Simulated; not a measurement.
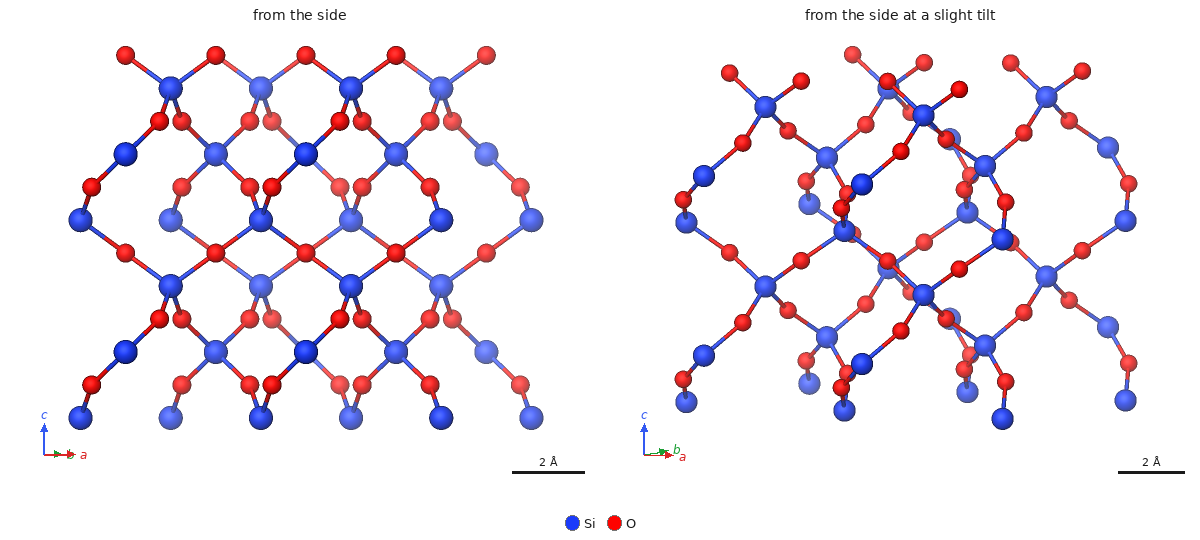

A ball-and-stick picture of a periodic slab, seen from the side and from the side at a slight tilt. The surface normal points up in side views; the vacuum is left out. 2×2 cells are drawn in the plane, with atoms at the edges repeated.

The cell holds 6 Si, 12 O.

Q: With which atoms do the two faces end?

A: The top face ends in O, the bottom face in Si. The faces differ, so the slab can carry a dipole.

Q: What is its extent along the surface normal?

A: About 10 Å from the lowest to the highest atom.

Q: What is the order of the atomic planes, starting from the top?

A: Twelve planes: O / Si / O / Si / O / Si / O / Si / O / Si / O / Si.

It goes back to a structure listed in the Materials Project. The crystal was then opened or pressed together across a cut. It was run through an electronic-structure code as a DFT input.

At this level of theory the run's own cell isn't at rest (forces up to 1.6 eV/Å), so its distances can differ from those at equilibrium, the more so the softer the solid.

Time and hardware: the LDA single point behind this (18 atoms in its input) took 23 s on 2 threads of AMD EPYC 9R45 (Zen 5), with a peak memory of 0.85 GiB. The host was shared, and the program was a development build.
